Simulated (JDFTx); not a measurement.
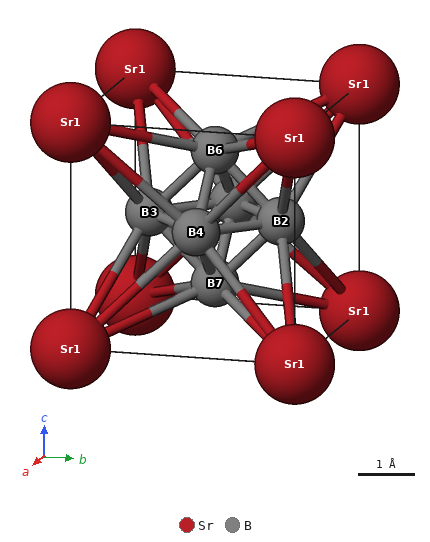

The input geometry (ball-and-stick view of the cell of the calculation, seen slightly off an axis; atoms are numbered from 1 in the order of the input). An atom can appear more than once, as a periodic image.

# Geometry relaxation, with input and output: SrB6 (part 1 of 3)

SrB6 (Pm-3m, 7 atoms in the cell), computed with Kohn-Sham DFT of a periodic cell, LDA, PseudoDojo-SR-LDA-0.4.1-standard, no spin polarisation (JDFTx 1.7.0 (patched build)).

The structure derives from an entry of the Crystallography Open Database.

## Input file
```
lattice Cubic 7.9179524622
coords-type Lattice
ion Sr     0.0000000000     0.0000000000     0.0000000000 1
ion B      0.5000000000     0.7930000000     0.5000000000 1
ion B      0.5000000000     0.2070000000     0.5000000000 1
ion B      0.7930000000     0.5000000000     0.5000000000 1
ion B      0.2070000000     0.5000000000     0.5000000000 1
ion B      0.5000000000     0.5000000000     0.7930000000 1
ion B      0.5000000000     0.5000000000     0.2070000000 1

ion-species pseudo/Sr.upf
ion-species pseudo/B.upf
elec-cutoff 38 304
elec-ex-corr lda-PW
kpoint-folding 6 6 6
elec-smearing Fermi 0.0018374661
elec-n-bands 21
electronic-SCF nIterations 100 energyDiffThreshold 1e-09
electronic-minimize nIterations 30 energyDiffThreshold 1e-7
forces-output-coords Cartesian
lattice-minimize nIterations 40 energyDiffThreshold 1e-6

dump-name run.$VAR
dump End Ecomponents EigStats BandEigs Kpoints Forces Stress ElecDensity Dtot KEdensity
```

Run on 2 threads of Arm Neoverse V2, 24 GiB of memory available, shared host.

Command:
```bash
jdftx -c 2 -i SrB6.in -o SrB6.out
```

## The program's output
```
*************** JDFTx 1.7.0 (patched build) ***************

Input parsed successfully to the following command list (including defaults):
[... the input with its defaults ...]

---------- Setting up symmetries ----------

Found 48 point-group symmetries of the bravais lattice
Found 48 space-group symmetries with basis
Applied RMS atom displacement 0 bohrs to make symmetries exact.

---------- Initializing the Grid ----------
R =
[      7.91795            0            0  ]
[            0      7.91795            0  ]
[            0            0      7.91795  ]
unit cell volume = 496.408
G =
[   0.793537          0          0  ]
[          0   0.793537          0  ]
[          0          0   0.793537  ]
Minimum fftbox size, Smin = [  64  64  64  ]
Chosen fftbox size, S = [  64  64  64  ]

---------- Initializing tighter grid for wavefunction operations ----------
R =
[      7.91795            0            0  ]
[            0      7.91795            0  ]
[            0            0      7.91795  ]
unit cell volume = 496.408
G =
[   0.793537          0          0  ]
[          0   0.793537          0  ]
[          0          0   0.793537  ]
Minimum fftbox size, Smin = [  44  44  44  ]
Chosen fftbox size, S = [  48  48  48  ]

---------- Exchange Correlation functional ----------
Initalized Slater LDA exchange.
Initalized Perdew-Wang LDA correlation.

---------- Setting up pseudopotentials ----------
Width of ionic core gaussian charges (only for fluid interactions / plotting) set to 0

Reading pseudopotential file 'pseudo/Sr.upf':
  'Sr' pseudopotential, 'SLA  PW   NOGX NOGC' functional
  Generated using ONCVPSP code by D. R. Hamann
  10 valence electrons, 3 orbitals, 6 projectors, 1001 radial grid points, with lMax = 2
    4S    l: 0   occupation:  2.0   eigenvalue: -1.503733
    4P    l: 1   occupation:  6.0   eigenvalue: -0.840087
    5S    l: 0   occupation:  2.0   eigenvalue: -0.133819
  Core radius for overlap checks: 1.50 bohrs.

Reading pseudopotential file 'pseudo/B.upf':
  'B' pseudopotential, 'SLA  PW   NOGX NOGC' functional
  Generated using ONCVPSP code by D. R. Hamann
  3 valence electrons, 2 orbitals, 4 projectors, 1001 radial grid points, with lMax = 1
    2S    l: 0   occupation:  2.0   eigenvalue: -0.344843
    2P    l: 1   occupation:  1.0   eigenvalue: -0.136532
  Core radius for overlap checks: 1.18 bohrs.

Initialized 2 species with 7 total atoms.

Folded 1 k-points by 6x6x6 to 216 k-points.

---------- Setting up k-points, bands, fillings ----------
Reduced to 20 k-points under symmetry.
Computing the number of bands and number of electrons
Calculating initial fillings.
nElectrons:  28.000000   nBands: 21   nStates: 20

----- Setting up reduced wavefunction bases (one per k-point) -----
average nbasis = 5551.218 , ideal nbasis = 5554.028

---------- Setting up ewald sum ----------
Optimum gaussian width for ewald sums = 2.283880 bohr.
Real space sum over 729 unit cells with max indices [  4  4  4  ]
Reciprocal space sum over 3375 terms with max indices [  7  7  7  ]

---------- Allocating electronic variables ----------
Initializing wave functions:  linear combination of atomic orbitals
Sr pseudo-atom occupations:   s ( 2 2 )  p ( 6 )
B pseudo-atom occupations:   s ( 2 )  p ( 1 )
	FillingsUpdate:  mu: +0.371980485  nElectrons: 28.000000
LCAOMinimize: Iter:   0  F: -48.1659934638012430  |grad|_K:  1.900e-03  alpha:  1.000e+00
	FillingsUpdate:  mu: +0.356965544  nElectrons: 28.000000
LCAOMinimize: Iter:   1  F: -48.1903892339697464  |grad|_K:  2.211e-04  alpha:  7.266e-01  linmin:  1.407e-02  cgtest: -1.330e-01
	FillingsUpdate:  mu: +0.356493942  nElectrons: 28.000000
[... 5 lines of inner loops ...]
LCAOMinimize: Iter:   4  F: -48.1907594816868254  |grad|_K:  3.339e-08  alpha:  8.469e-01  linmin: -8.341e-04  cgtest: -3.248e-02
	FillingsUpdate:  mu: +0.356798395  nElectrons: 28.000000
LCAOMinimize: Iter:   5  F: -48.1907594816972988  |grad|_K:  1.013e-08  alpha:  1.132e+00  linmin:  2.234e-01  cgtest: -7.963e-01
LCAOMinimize: Converged (|Delta F|<1.000000e-06 for 2 iters).

--------- Lattice Minimization ---------

-------- Electronic minimization -----------
Will mix electronic density at each iteration.
	FillingsUpdate:  mu: +0.356798395  nElectrons: 28.000000
	FillingsUpdate:  mu: +0.315924311  nElectrons: 28.000000
SCF: Cycle:  0   F: -48.387666748133412   dF: -1.969e-01   |Residual|: 9.057e-02   |deigs|: 5.716e-02
	FillingsUpdate:  mu: +0.315893295  nElectrons: 28.000000
SCF: Cycle:  1   F: -48.406369314424516   dF: -1.870e-02   |Residual|: 3.867e-02   |deigs|: 1.479e-02
	FillingsUpdate:  mu: +0.316265291  nElectrons: 28.000000
SCF: Cycle:  2   F: -48.408870671907707   dF: -2.501e-03   |Residual|: 1.212e-02   |deigs|: 6.483e-03
	FillingsUpdate:  mu: +0.315001864  nElectrons: 28.000000
SCF: Cycle:  3   F: -48.409299623946090   dF: -4.290e-04   |Residual|: 4.188e-03   |deigs|: 4.617e-03
	FillingsUpdate:  mu: +0.314890699  nElectrons: 28.000000
SCF: Cycle:  4   F: -48.409349934833294   dF: -5.031e-05   |Residual|: 1.458e-03   |deigs|: 2.635e-03
	FillingsUpdate:  mu: +0.315048262  nElectrons: 28.000000
SCF: Cycle:  5   F: -48.409360730355807   dF: -1.080e-05   |Residual|: 5.627e-04   |deigs|: 1.883e-03
	FillingsUpdate:  mu: +0.315006115  nElectrons: 28.000000
SCF: Cycle:  6   F: -48.409363712453327   dF: -2.982e-06   |Residual|: 2.411e-04   |deigs|: 5.768e-04
	FillingsUpdate:  mu: +0.314974801  nElectrons: 28.000000
SCF: Cycle:  7   F: -48.409364852967450   dF: -1.141e-06   |Residual|: 2.021e-04   |deigs|: 4.947e-04
	FillingsUpdate:  mu: +0.314990899  nElectrons: 28.000000
SCF: Cycle:  8   F: -48.409365530316805   dF: -6.773e-07   |Residual|: 3.306e-05   |deigs|: 4.269e-04
	FillingsUpdate:  mu: +0.314990659  nElectrons: 28.000000
SCF: Cycle:  9   F: -48.409365768508614   dF: -2.382e-07   |Residual|: 4.345e-05   |deigs|: 2.570e-04
	FillingsUpdate:  mu: +0.314991659  nElectrons: 28.000000
SCF: Cycle: 10   F: -48.409365919889460   dF: -1.514e-07   |Residual|: 6.573e-05   |deigs|: 4.920e-04
	FillingsUpdate:  mu: +0.314992361  nElectrons: 28.000000
SCF: Cycle: 11   F: -48.409365968365336   dF: -4.848e-08   |Residual|: 7.376e-05   |deigs|: 3.246e-04
	FillingsUpdate:  mu: +0.314992091  nElectrons: 28.000000
SCF: Cycle: 12   F: -48.409366002718407   dF: -3.435e-08   |Residual|: 7.563e-05   |deigs|: 4.635e-04
	FillingsUpdate:  mu: +0.314991293  nElectrons: 28.000000
SCF: Cycle: 13   F: -48.409366014453589   dF: -1.174e-08   |Residual|: 6.483e-05   |deigs|: 2.291e-04
	FillingsUpdate:  mu: +0.314991797  nElectrons: 28.000000
SCF: Cycle: 14   F: -48.409366017325738   dF: -2.872e-09   |Residual|: 7.930e-05   |deigs|: 2.141e-04
	FillingsUpdate:  mu: +0.314990984  nElectrons: 28.000000
SCF: Cycle: 15   F: -48.409366023754757   dF: -6.429e-09   |Residual|: 6.306e-05   |deigs|: 3.234e-04
	FillingsUpdate:  mu: +0.314990457  nElectrons: 28.000000
SCF: Cycle: 16   F: -48.409366026233755   dF: -2.479e-09   |Residual|: 5.254e-05   |deigs|: 1.351e-04
	FillingsUpdate:  mu: +0.314989585  nElectrons: 28.000000
SCF: Cycle: 17   F: -48.409366029075557   dF: -2.842e-09   |Residual|: 3.294e-05   |deigs|: 1.167e-04
	FillingsUpdate:  mu: +0.314989155  nElectrons: 28.000000
SCF: Cycle: 18   F: -48.409366030178717   dF: -1.103e-09   |Residual|: 2.201e-05   |deigs|: 9.655e-05
	FillingsUpdate:  mu: +0.314989249  nElectrons: 28.000000
SCF: Cycle: 19   F: -48.409366030051920   dF: +1.268e-10   |Residual|: 2.457e-05   |deigs|: 7.135e-05
	FillingsUpdate:  mu: +0.314988085  nElectrons: 28.000000
SCF: Cycle: 20   F: -48.409366031197159   dF: -1.145e-09   |Residual|: 8.312e-06   |deigs|: 1.580e-04
	FillingsUpdate:  mu: +0.314988068  nElectrons: 28.000000
SCF: Cycle: 21   F: -48.409366031231372   dF: -3.421e-11   |Residual|: 7.785e-06   |deigs|: 1.083e-04
	FillingsUpdate:  mu: +0.314987469  nElectrons: 28.000000
SCF: Cycle: 22   F: -48.409366031375235   dF: -1.439e-10   |Residual|: 6.761e-07   |deigs|: 1.287e-04
SCF: Converged (|Delta E|<1.000000e-09 for 2 iters).

Setting wave functions to eigenvectors of Hamiltonian
# Lattice vectors:
R =
[      7.91795            0            0  ]
[            0      7.91795            0  ]
[            0            0      7.91795  ]
unit cell volume = 496.408

# Strain tensor in Cartesian coordinates:
[            0            0            0  ]
[            0            0            0  ]
[            0            0            0  ]

# Stress tensor in Cartesian coordinates [Eh/a0^3]:
[  0.000162518            0            0  ]
[            0  0.000162518            0  ]
[            0            0  0.000162518  ]

# Ionic positions in lattice coordinates:
ion Sr   0.000000000000000   0.000000000000000   0.000000000000000 1
ion B   0.500000000000000   0.793000000000000   0.500000000000000 1
ion B   0.500000000000000   0.207000000000000   0.500000000000000 1
ion B   0.793000000000000   0.500000000000000   0.500000000000000 1
ion B   0.207000000000000   0.500000000000000   0.500000000000000 1
ion B   0.500000000000000   0.500000000000000   0.793000000000000 1
ion B   0.500000000000000   0.500000000000000   0.207000000000000 1

# Forces in Cartesian coordinates:
force Sr  -0.000000000000000  -0.000000000000000   0.000000000000000 1
force B   0.000000000000000   0.014972806781228  -0.000000000000000 1
force B   0.000000000000000  -0.014972806781229  -0.000000000000000 1
force B   0.014972806781228  -0.000000000000000  -0.000000000000000 1
force B  -0.014972806781229   0.000000000000000   0.000000000000000 1
force B  -0.000000000000000  -0.000000000000000   0.014972806781228 1
force B   0.000000000000000   0.000000000000000  -0.014972806781228 1

# Energy components:
   Eewald =      -43.8178215822108186
       EH =        6.3147610396042877
     Eloc =      -25.8830180017099174
      Enl =        5.2824067085706945
      Exc =      -15.8144468755236822
 Exc_core =        3.7239931687367931
       KE =       21.7848441326899191
-------------------------------------
     Etot =      -48.4092814098427127
       TS =        0.0000846215325245
-------------------------------------
        F =      -48.4093660313752352

LatticeMinimize: Iter:   0  F: -48.409366031375235  |grad|_K:  4.070e-02

#--- Lowdin population analysis ---
# oxidation-state Sr +1.881
# oxidation-state B -0.283 -0.283 -0.283 -0.283 -0.283 -0.283

-------- Electronic minimization -----------
Will mix electronic density at each iteration.
	FillingsUpdate:  mu: +0.314987469  nElectrons: 28.000000
	FillingsUpdate:  mu: +0.318837952  nElectrons: 28.000000
SCF: Cycle:  0   F: -48.410445254858246   dF: -1.604e-04   |Residual|: 9.478e-03   |deigs|: 1.405e-04
	FillingsUpdate:  mu: +0.318017265  nElectrons: 28.000000
SCF: Cycle:  1   F: -48.410647871281327   dF: -2.026e-04   |Residual|: 3.381e-03   |deigs|: 8.233e-04
	FillingsUpdate:  mu: +0.317657386  nElectrons: 28.000000
SCF: Cycle:  2   F: -48.410674233655222   dF: -2.636e-05   |Residual|: 5.352e-04   |deigs|: 3.862e-04
	FillingsUpdate:  mu: +0.317691968  nElectrons: 28.000000
SCF: Cycle:  3   F: -48.410675170804836   dF: -9.371e-07   |Residual|: 1.861e-04   |deigs|: 5.657e-05
	FillingsUpdate:  mu: +0.317683494  nElectrons: 28.000000
SCF: Cycle:  4   F: -48.410675477466782   dF: -3.067e-07   |Residual|: 1.289e-04   |deigs|: 3.121e-05
	FillingsUpdate:  mu: +0.317697154  nElectrons: 28.000000
SCF: Cycle:  5   F: -48.410675551214311   dF: -7.375e-08   |Residual|: 9.857e-05   |deigs|: 5.878e-05
	FillingsUpdate:  mu: +0.317687599  nElectrons: 28.000000
SCF: Cycle:  6   F: -48.410675620427000   dF: -6.921e-08   |Residual|: 1.706e-05   |deigs|: 5.425e-05
	FillingsUpdate:  mu: +0.317686969  nElectrons: 28.000000
SCF: Cycle:  7   F: -48.410675636725401   dF: -1.630e-08   |Residual|: 1.536e-05   |deigs|: 2.857e-05
	FillingsUpdate:  mu: +0.317686383  nElectrons: 28.000000
SCF: Cycle:  8   F: -48.410675644912843   dF: -8.187e-09   |Residual|: 3.900e-06   |deigs|: 2.619e-04
	FillingsUpdate:  mu: +0.317686223  nElectrons: 28.000000
SCF: Cycle:  9   F: -48.410675648754143   dF: -3.841e-09   |Residual|: 4.945e-06   |deigs|: 3.863e-04
	FillingsUpdate:  mu: +0.317686725  nElectrons: 28.000000
SCF: Cycle: 10   F: -48.410675650276445   dF: -1.522e-09   |Residual|: 3.895e-06   |deigs|: 1.185e-04
	FillingsUpdate:  mu: +0.317686938  nElectrons: 28.000000
SCF: Cycle: 11   F: -48.410675651239849   dF: -9.634e-10   |Residual|: 1.969e-06   |deigs|: 4.803e-05
	FillingsUpdate:  mu: +0.317687165  nElectrons: 28.000000
SCF: Cycle: 12   F: -48.410675651563032   dF: -3.232e-10   |Residual|: 8.255e-07   |deigs|: 1.609e-05
SCF: Converged (|Delta E|<1.000000e-09 for 2 iters).

Setting wave functions to eigenvectors of Hamiltonian
# Lattice vectors:
R =
[      7.90776            0            0  ]
[            0      7.90776            0  ]
[            0            0      7.90776  ]
unit cell volume = 494.494

# Strain tensor in Cartesian coordinates:
[  -0.00128681            0            0  ]
[            0  -0.00128681            0  ]
[            0            0  -0.00128681  ]

# Stress tensor in Cartesian coordinates [Eh/a0^3]:
[    0.0001672            0            0  ]
[            0    0.0001672            0  ]
[            0            0    0.0001672  ]

# Ionic positions in lattice coordinates:
ion Sr   0.000000000000000   0.000000000000000   0.000000000000000 1
ion B   0.500000000000000   0.794890994780874   0.500000000000000 1
ion B   0.500000000000000   0.205109005219126   0.500000000000000 1
ion B   0.794890994780874   0.500000000000000   0.500000000000000 1
ion B   0.205109005219126   0.500000000000000   0.500000000000000 1
ion B   0.500000000000000   0.500000000000000   0.794890994780874 1
ion B   0.500000000000000   0.500000000000000   0.205109005219126 1

# Forces in Cartesian coordinates:
force Sr  -0.000000000000000   0.000000000000000  -0.000000000000000 1
force B   0.000000000000000   0.007138826822554  -0.000000000000000 1
force B   0.000000000000000  -0.007138826822554  -0.000000000000000 1
force B   0.007138826822554   0.000000000000000  -0.000000000000000 1
force B  -0.007138826822554   0.000000000000000  -0.000000000000000 1
force B  -0.000000000000000  -0.000000000000000   0.007138826822554 1
force B  -0.000000000000000  -0.000000000000000  -0.007138826822555 1
```

The LDA cell relaxation behind this (7 atoms in its input) needed 5.3 min of wall time on 2 threads of Arm Neoverse V2. The machine was shared, so the time is rough.
